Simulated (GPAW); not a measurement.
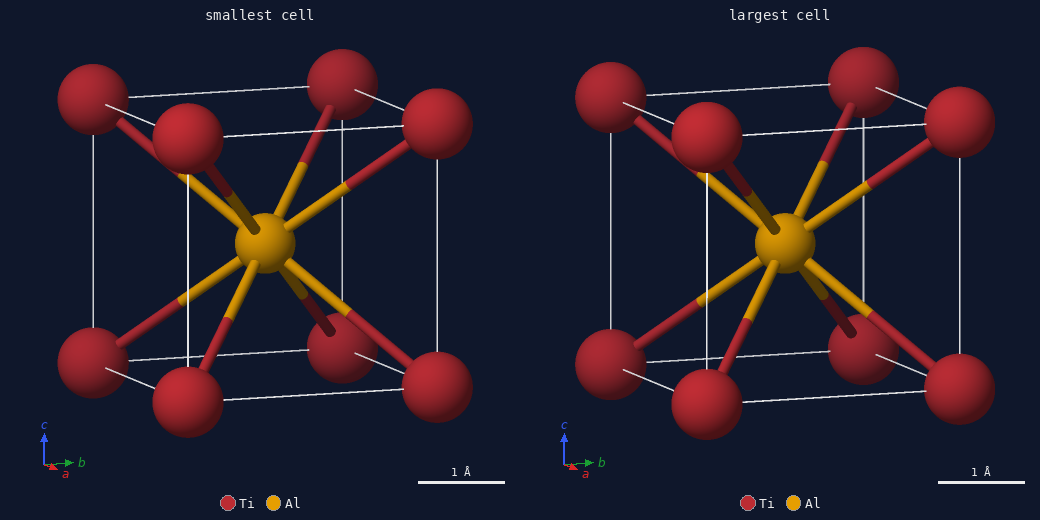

TiAl, caesium chloride (CsCl, B2) type, space group Pm-3m (No. 221), relaxed (cell and atoms, zero pressure) with five choices of dispersion term on top of PBEsol; the smallest and the largest of the relaxed conventional cells are drawn to one scale (sticks follow a distance rule). The start was a structure listed in the Materials Project. It needn't be the stable form of this composition.

Alike in all runs: GPAW 26.7.0; functional PBEsol; potentials PAW data sets generated in the run's folder for this functional; cutoff 600 eV; k mesh 8 × 8 × 8 on the run's cell of 2 atoms; occupations fermi-dirac, width 0.05 eV; no spin polarisation; no spin-orbit coupling. All runs are metallic.

| level | volume (Å³/atom) | a (Å) |
| --- | --- | --- |
| D4 | 15.49 | 3.141 |
| D3 | ? | ? |
| none | 15.72 | 3.156 |
| D3(BJ)-ATM | 15.20 | 3.121 |
| D3(BJ) | 15.09 | 3.113 |

What does D3 give?

Volume 15.27 Å³/atom; a 3.126 Å. That is between D3(BJ)-ATM and D4 in volume.

Order the levels by the relaxed volume, smallest first.

D3(BJ) (15.09 Å³/atom), D3(BJ)-ATM (15.20 Å³/atom), D3 (15.27 Å³/atom), D4 (15.49 Å³/atom), none (15.72 Å³/atom). Rows within a few tenths of a per cent can't be told apart.

Caveat: the grids may change between steps; pairwise dispersion terms can overbind metals strongly.

Timing: 5 timed runs behind this (inputs of 2 atoms) needed 38 to 51 s of wall time each (median 48 s), on one thread of Intel Xeon Platinum 8259CL (Skylake/Cascade Lake). Among them: PBEsol cell relaxation, 38 s; PBEsol+D4 cell relaxation, 42 s; PBEsol+D3(BJ) cell relaxation, 48 s; PBEsol+D3 cell relaxation, 49 s. The times give a sense of scale, and aren't a controlled comparison. The hosts were shared, so the times are rough.
